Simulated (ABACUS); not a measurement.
Electronic-structure run of Na

System: Na (Im-3m, 1 atom in the cell).
Method: Kohn-Sham DFT of a periodic cell, AM05, PseudoDojo NC SR 0.5 PBE standard, no spin polarisation (ABACUS 3.10.1).

The structure derives from an entry of the Crystallography Open Database. It belongs to a series of runs on one base structure; here: bands on the converged density.

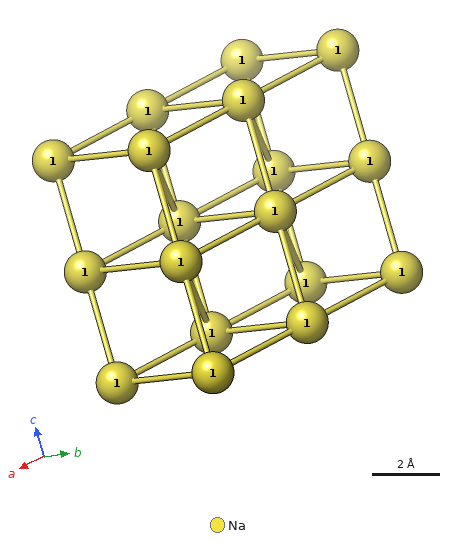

Fig. 1: The structure as given in the input (ball-and-stick view of the cell of the calculation, repeated 2 × 1 × 2, seen at an oblique angle; atoms are numbered from 1 in the order of the input).

**The input**
```
INPUT_PARAMETERS
suffix              Na
calculation         nscf
basis_type          pw
pseudo_dir          ./
symmetry            -1
dft_functional      GGA_X_AM05+GGA_C_AM05
ecutwfc             89.0
pseudo_rcut         10
nspin               1
nbands              15
ks_solver           dav
smearing_method     fd
smearing_sigma      0.00367493
scf_thr             1e-08
scf_nmax            100
mixing_type         broyden
mixing_beta         0.7
init_chg            file
pw_diag_thr         1e-07
out_band            1
kpar                4
```

**File STRU**
```
ATOMIC_SPECIES
Na 22.9898 Na.upf

LATTICE_CONSTANT
1.8897261246

LATTICE_VECTORS
-2.1410000000 2.1410000000 2.1410000000
2.1410000000 -2.1410000000 2.1410000000
2.1410000000 2.1410000000 -2.1410000000

ATOMIC_POSITIONS
Direct

Na
0.0
1
0.0000000000 0.0000000000 0.0000000000 1 1 1
```

**File KPT**
```
K_POINTS
8
Line
0.00000000 0.00000000 0.00000000 10 // G
0.50000000 -0.50000000 0.50000000 10 // H
0.00000000 0.00000000 0.50000000 10 // N
0.00000000 0.00000000 0.00000000 10 // G
0.25000000 0.25000000 0.25000000 10 // P
0.50000000 -0.50000000 0.50000000 1 // H
0.25000000 0.25000000 0.25000000 10 // P
0.00000000 0.00000000 0.50000000 1 // N
```

Launched with:
```bash
OMP_NUM_THREADS=1 mpirun -np 4 abacus > log
```

**Log**
```
ABACUS v3.10.1

               Atomic-orbital Based Ab-initio Computation at UStc

 ------------------------------------------------------------------------------------

 READING GENERAL INFORMATION
                           global_out_dir = OUT.Na/
                           global_in_card = INPUT
                               pseudo_dir = ./
                              orbital_dir =
                                    DSIZE = 4
                                    GSIZE = 1

 READING UNITCELL INFORMATION
                                    ntype = 1
                  lattice constant (Bohr) = 1.88973
              lattice constant (Angstrom) = 1

 READING ATOM TYPE 1
                               atom label = Na
                      L=0, number of zeta = 1
                      L=1, number of zeta = 1
                      L=2, number of zeta = 1
             number of atom for this type = 1

                        TOTAL ATOM NUMBER = 1
DIRECT COORDINATES
    atom                   x                   y                   z     mag                  vx                  vy                  vz
taud_Na1            0.0000000000        0.0000000000        0.0000000000  0.0000        0.0000000000        0.0000000000        0.0000000000

                          Volume (Bohr^3) = 264.915
                             Volume (A^3) = 39.2563

 Lattice vectors: (Cartesian coordinate: in unit of a_0)
               -2.141              +2.141              +2.141
               +2.141              -2.141              +2.141
               +2.141              +2.141              -2.141
 Reciprocal vectors: (Cartesian coordinate: in unit of 2 pi/a_0)
                   +0           +0.233536           +0.233536
            +0.233536                  +0           +0.233536
            +0.233536           +0.233536                  +0
 The esolver type has been set to : ksdft_pw

                PAO radial cut off (Bohr) = 10

 Read in pseudopotential file is Na.upf
                     pseudopotential type = NC
          exchange-correlation functional = PBE
                 nonlocal core correction = 0
                        valence electrons = 9
                                     lmax = 1
                           number of zeta = 3
                     number of projectors = 4
                           L of projector = 0
                           L of projector = 0
                           L of projector = 1
                           L of projector = 1
 XC functional updated to : GGA_X_AM05+GGA_C_AM05
          exchange-correlation functional = GGA_X_AM05+GGA_C_AM05
     initial pseudo atomic orbital number = 5

 SETUP THE ELECTRONS NUMBER
            electron number of element Na = 9
      total electron number of element Na = 9
            AUTOSET number of electrons:  = 9
                           occupied bands = 5
                                   NBANDS = 15
                                   NLOCAL = 9

%%%%%%%%%%%%%%%%%%%%%%%%%%%%%%%%%%%%%%%%%%%%%%%%%%%%%%%%%%%%%%%%%%%%%%%%%%%%%%%%%%%%%%%%%%%%%%%%%%%%%%%%%%
 Warning: the number of valence electrons in pseudopotential > 1 for Na: [Ne] 3s1
 Pseudopotentials with additional electrons can yield (more) accurate outcomes, but may be less efficient.
 If you're confident that your chosen pseudopotential is appropriate, you can safely ignore this warning.
%%%%%%%%%%%%%%%%%%%%%%%%%%%%%%%%%%%%%%%%%%%%%%%%%%%%%%%%%%%%%%%%%%%%%%%%%%%%%%%%%%%%%%%%%%%%%%%%%%%%%%%%%%

 SETUP THE PLANE WAVE BASIS
 energy cutoff for charge/potential (unit:Ry) = 356
            fft grid for charge/potential = [ 45, 45, 45 ]
                        fft grid division = [ 1, 1, 1 ]
        big fft grid for charge/potential = [ 45, 45, 45 ]
                                     nbxx = 91125
                                     nrxx = 91125

 SETUP PLANE WAVES FOR CHARGE/POTENTIAL
                    number of plane waves = 30093
                         number of sticks = 1315

 PARALLEL PW FOR CHARGE/POTENTIAL
     PROC   COLUMNS(POT)             PW
        1           1315          30093
 --------------- sum -------------------
        1           1315          30093
                            number of |g| = 273
                                  max |g| = 32.178
                                  min |g| = 0

----------- Double Check Mixing Parameters Begin ------------
mixing_type: broyden
mixing_beta: 0.7
mixing_gg0: 1
mixing_gg0_min: 0.1
mixing_ndim: 8
----------- Double Check Mixing Parameters End ------------

 SETUP K-POINTS
                                    nspin = 1
                                   nkstot = 62
K-POINTS DIRECT COORDINATES
 KPOINTS    DIRECT_X    DIRECT_Y    DIRECT_Z  WEIGHT
       1  0.00000000  0.00000000  0.00000000  1.0000
       2  0.05000000 -0.05000000  0.05000000  1.0000
       3  0.10000000 -0.10000000  0.10000000  1.0000
       4  0.15000000 -0.15000000  0.15000000  1.0000
       5  0.20000000 -0.20000000  0.20000000  1.0000
       6  0.25000000 -0.25000000  0.25000000  1.0000
       7  0.30000000 -0.30000000  0.30000000  1.0000
       8  0.35000000 -0.35000000  0.35000000  1.0000
       9  0.40000000 -0.40000000  0.40000000  1.0000
      10  0.45000000 -0.45000000  0.45000000  1.0000
      11  0.50000000 -0.50000000  0.50000000  1.0000
      12  0.45000000 -0.45000000  0.50000000  1.0000
      13  0.40000000 -0.40000000  0.50000000  1.0000
      14  0.35000000 -0.35000000  0.50000000  1.0000
      15  0.30000000 -0.30000000  0.50000000  1.0000
      16  0.25000000 -0.25000000  0.50000000  1.0000
      17  0.20000000 -0.20000000  0.50000000  1.0000
      18  0.15000000 -0.15000000  0.50000000  1.0000
      19  0.10000000 -0.10000000  0.50000000  1.0000
      20  0.05000000 -0.05000000  0.50000000  1.0000
      21  0.00000000  0.00000000  0.50000000  1.0000
      22  0.00000000  0.00000000  0.45000000  1.0000
      23  0.00000000  0.00000000  0.40000000  1.0000
      24  0.00000000  0.00000000  0.35000000  1.0000
      25  0.00000000  0.00000000  0.30000000  1.0000
      26  0.00000000  0.00000000  0.25000000  1.0000
      27  0.00000000  0.00000000  0.20000000  1.0000
      28  0.00000000  0.00000000  0.15000000  1.0000
      29  0.00000000  0.00000000  0.10000000  1.0000
      30  0.00000000  0.00000000  0.05000000  1.0000
[... 32 further k points ...]

           k-point number in this process = 16
       minimum distributed K point number = 15

[... K-POINTS CARTESIAN COORDINATES: 16 rows ...]

[... K-POINTS DIRECT COORDINATES: 16 rows ...]

 SETUP PLANE WAVES FOR WAVE FUNCTIONS
     energy cutoff for wavefunc (unit:Ry) = 89
              fft grid for wave functions = [ 45, 45, 45 ]
                    number of plane waves = 4753
                         number of sticks = 387

 PARALLEL PW FOR WAVE FUNCTIONS
     PROC   COLUMNS(POT)             PW
        1            387           4753
 --------------- sum -------------------
        1            387           4753

 SETUP NONLOCAL PSEUDOPOTENTIALS IN PLANE WAVE BASIS
 Na non-local projectors:
 projector 1 L=0
 projector 2 L=0
 projector 3 L=1
 projector 4 L=1
      TOTAL NUMBER OF NONLOCAL PROJECTORS = 8

 Init Non-Local PseudoPotential table :
 Init Non-Local-Pseudopotential done.

                                     npwx = 3781

 Make real space PAO into reciprocal space.
       max mesh points in Pseudopotential = 1001
     dq(describe PAO in reciprocal space) = 0.01
                                    max q = 1136

 number of pseudo atomic orbitals for Na is 3
WARNING: norm of atomic wavefunction # 3 of atomic type Na is 0.996862, renormalized

 -------------------------------------------
 NONSELF-CONSISTENT
 -------------------------------------------
                                 init_chg = file
 try to read charge from file
 Read in the charge density: OUT.Na//Na-CHARGE-DENSITY.restart

 PW ALGORITHM --------------- ION=   1  ELEC=   1--------------------------------
 k(1/62) Iter steps (avg)=11 threshold=1e-07
 k(2/62) Iter steps (avg)=11 threshold=1e-07
 k(3/62) Iter steps (avg)=16 threshold=1e-07
 k(4/62) Iter steps (avg)=18 threshold=1e-07
 k(5/62) Iter steps (avg)=15 threshold=1e-07
 k(6/62) Iter steps (avg)=19 threshold=1e-07
 k(7/62) Iter steps (avg)=18 threshold=1e-07
 k(8/62) Iter steps (avg)=20 threshold=1e-07
 k(9/62) Iter steps (avg)=17 threshold=1e-07
 k(10/62) Iter steps (avg)=15 threshold=1e-07
 k(11/62) Iter steps (avg)=15 threshold=1e-07
 k(12/62) Iter steps (avg)=16 threshold=1e-07
 k(13/62) Iter steps (avg)=17 threshold=1e-07
 k(14/62) Iter steps (avg)=17 threshold=1e-07
 k(15/62) Iter steps (avg)=17 threshold=1e-07
 k(16/62) Iter steps (avg)=17 threshold=1e-07
[... levels at 16 k points of this process ...]

 Density error is 0.00000000000
                          Error Threshold = 1.00000000000e-07
----------------------------------------------------------
     Energy           Rydberg                 eV
----------------------------------------------------------
 E_KohnSham     -91.1180015128       -1239.7240109470
 E_KS(sigma->0) -91.1177563762       -1239.7206756926
 E_Harris       -91.1180015128       -1239.7240109470
 E_band         -17.8178244162       -242.4239380233
 E_one_elec     -82.2938490729       -1119.6652577437
 E_Hartree      40.9640829590        557.3449415877
 E_xc           -13.3585643832       -181.7525927116
 E_Ewald        -36.4291807426       -495.6444315707
 E_entropy(-TS) -0.0004902732        -0.0066705087
 E_descf        0.0000000000         0.0000000000
 E_exx          0.0000000000         0.0000000000
 E_Fermi        0.1725511635         2.3476790200
----------------------------------------------------------

 charge density convergence is achieved
 final etot is -1239.7240109 eV
 EFERMI = 2.3476790200 eV

 STATE ENERGY(eV) AND OCCUPATIONS    NSPIN == 1
 1/16 kpoint (Cartesian) = 0.0000 0.0000 0.0000 (3781 pws)
       1       -51.4647      0.0322581
       2       -23.2560      0.0322581
       3       -23.2560      0.0322581
       4       -23.2560      0.0322581
       5       -1.68261      0.0322581
       6        12.8937        0.00000
       7        12.8937        0.00000
       8        12.8937        0.00000
       9        13.8104        0.00000
      10        13.8104        0.00000
      11        14.2806        0.00000
      12        14.2806        0.00000
      13        14.2806        0.00000
      14        14.6955        0.00000
      15        14.6955        0.00000

 2/16 kpoint (Cartesian) = 0.0000 0.023354 0.0000 (3757 pws)
       1       -51.4646      0.0322581
       2       -23.2569      0.0322581
       3       -23.2565      0.0322581
       4       -23.2565      0.0322581
       5       -1.59800      0.0322581
       6        12.0400    2.09868e-86
       7        12.0400    2.09868e-86
       8        12.4768        0.00000
       9        12.9749        0.00000
      10        13.3541        0.00000
      11        14.5617        0.00000
      12        14.5617        0.00000
      13        14.9950        0.00000
      14        15.4965        0.00000
      15        15.4965        0.00000

 3/16 kpoint (Cartesian) = 0.0000 0.046707 0.0000 (3752 pws)
       1       -51.4644      0.0322581
       2       -23.2596      0.0322581
       3       -23.2579      0.0322581
       4       -23.2579      0.0322581
       5       -1.34497      0.0322581
       6        10.8494    4.60963e-76
       7        10.8494    4.60963e-76
       8        11.0959    3.33035e-78
       9        12.5130        0.00000
      10        13.2185        0.00000
      11        14.7877        0.00000
      12        14.7877        0.00000
      13        15.4587        0.00000
      14        17.1454        0.00000
      15        17.1454        0.00000

 4/16 kpoint (Cartesian) = 0.0000 0.070061 0.0000 (3768 pws)
       1       -51.4641      0.0322581
       2       -23.2633      0.0322581
       3       -23.2602      0.0322581
       4       -23.2602      0.0322581
       5      -0.925827      0.0322581
       6        9.75952    1.34947e-66
       7        9.75952    1.34947e-66
       8        9.87232    1.41379e-67
       9        11.5818    2.00323e-82
      10        13.6244        0.00000
      11        15.1322        0.00000
      12        15.1322        0.00000
      13        15.9400        0.00000
      14        19.0280        0.00000
      15        19.0280        0.00000

 5/16 kpoint (Cartesian) = 0.0000 0.093414 0.0000 (3768 pws)
       1       -51.4637      0.0322581
       2       -23.2674      0.0322581
       3       -23.2631      0.0322581
       4       -23.2631      0.0322581
       5      -0.344266      0.0322581
       6        8.80984    2.39323e-58
       7        8.80984    2.39323e-58
       8        8.81051    2.36167e-58
       9        10.6620    1.95613e-74
      10        14.1921        0.00000
      11        15.6107        0.00000
      12        15.6107        0.00000
      13        16.2941        0.00000
      14        19.5246        0.00000
      15        21.0811        0.00000

 6/16 kpoint (Cartesian) = 0.0000 0.11677 0.0000 (3764 pws)
       1       -51.4633      0.0322581
       2       -23.2712      0.0322581
       3       -23.2665      0.0322581
       4       -23.2665      0.0322581
       5       0.394760      0.0322581
       6        7.91147    1.52113e-50
       7        8.00749    2.22920e-51
       8        8.00749    2.22920e-51
       9        9.80964    4.95251e-67
      10        14.9213        0.00000
      11        15.7097        0.00000
      12        16.2252        0.00000
      13        16.2252        0.00000
      14        18.6771        0.00000
      15        23.2727        0.00000

[... levels at 10 further k points ...]

 --------------------------------------------
 !FINAL_ETOT_IS -1239.724010947011 eV
 --------------------------------------------

 Output bands in file: OUT.Na/BANDS_1.dat
```

**Standard output**
```
ABACUS v3.10.1

               Atomic-orbital Based Ab-initio Computation at UStc

 ,OpenMP thread number: 1,Total thread number: 4,Local thread limit: 96

 dft_functional readin is: GGA_X_AM05+GGA_C_AM05
 dft_functional in pseudopot file is: PBE
 Please make sure this is what you need

%%%%%%%%%%%%%%%%%%%%%%%%%%%%%%%%%%%%%%%%%%%%%%%%%%%%%%%%%%%%%%%%%%%%%%%%%%%%%%%%%%%%%%%%%%%%%%%%%%%%%%%%%
 Warning: the number of valence electrons in pseudopotential > 1 for Na: [Ne] 3s1
 Pseudopotentials with additional electrons can yield (more) accurate outcomes, but may be less efficient.
 If you're confident that your chosen pseudopotential is appropriate, you can safely ignore this warning.
%%%%%%%%%%%%%%%%%%%%%%%%%%%%%%%%%%%%%%%%%%%%%%%%%%%%%%%%%%%%%%%%%%%%%%%%%%%%%%%%%%%%%%%%%%%%%%%%%%%%%%%%%

 UNIFORM GRID DIM        : 45 * 45 * 45
 UNIFORM GRID DIM(BIG)   : 45 * 45 * 45
func,idGGA_X_AM05 120
func,idGGA_C_AM05 135
 ---------------------------------------------------------
 ---------------------------------------------------------
 SPIN    KPOINTS         PROCESSORS  THREADS
 1       62              4           4
 ---------------------------------------------------------
 Use plane wave basis
 ---------------------------------------------------------
 ELEMENT NATOM       XC
 Na      1
 ---------------------------------------------------------
 Initial plane wave basis and FFT box
 ---------------------------------------------------------
 -------------------------------------------
 NONSELF-CONSISTENT :
 -------------------------------------------
 START CHARGE      : file
 ITER       ETOT/eV          EDIFF/eV         DRHO     TIME/s
 DA1     -1.23972401e+03   0.00000000e+00   0.0000e+00  16.53
```

**Summary**

```csv
quantity,value
outcome,converged
space group (tolerance 0.01 Å),Im-3m (229)
electrons treated,9
Fermi energy of the self-consistent step,1.425 eV
hardware,"4 threads of AMD EPYC 7571, 16 GiB of memory available, shared host"
wall time,18 s (CPU time 69 s)
peak memory,0.36 GiB
```
